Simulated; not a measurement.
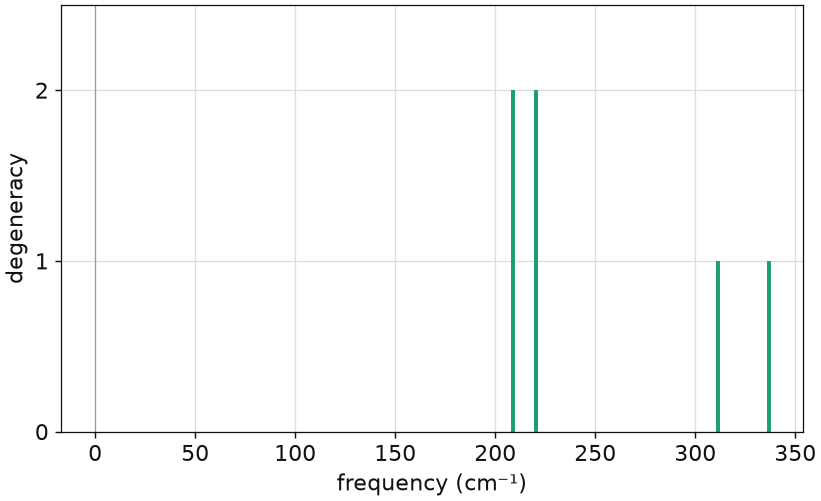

The figure shows the zone-centre optical phonon frequencies (the three acoustic modes are left out).

Calculation: harmonic phonon frequencies at the zone centre with atoms at rest in the given cell, without the long-range term of polar modes, the three translations left out, imaginary frequencies are negative; plane waves with PAW datasets, Γ-centred k mesh. Level: LDA, no spin polarisation.

Q: For which of these solids was it computed?
A. SnS₂, P-3m1 (No. 164), 21.1 Å³/atom
B. Ti₂AlC, P6_3/mmc (No. 194), 13.3 Å³/atom
C. MoP, P-6m2 (No. 187), 14.0 Å³/atom

A: A, SnS₂: modes from 208.8 to 336.8 cm⁻¹. The others give: Ti₂AlC, modes from 98.3 to 671.7 cm⁻¹; MoP, modes from 407.1 to 413.2 cm⁻¹.

For MoP, limits of the calculation: metal sensitive to the k mesh.

For SnS₂, limits of the calculation: response not fully shown to be converged on the k mesh.

For Ti₂AlC, limits of the calculation: metal sensitive to the k mesh.

Timing: 3 timed runs behind this (LDA phonon) took 56 s to 4.9 min of wall time each, on 1 to 2 threads of various AMD EPYC and Intel Xeon processors. The hosts were shared, and the program was a development build.
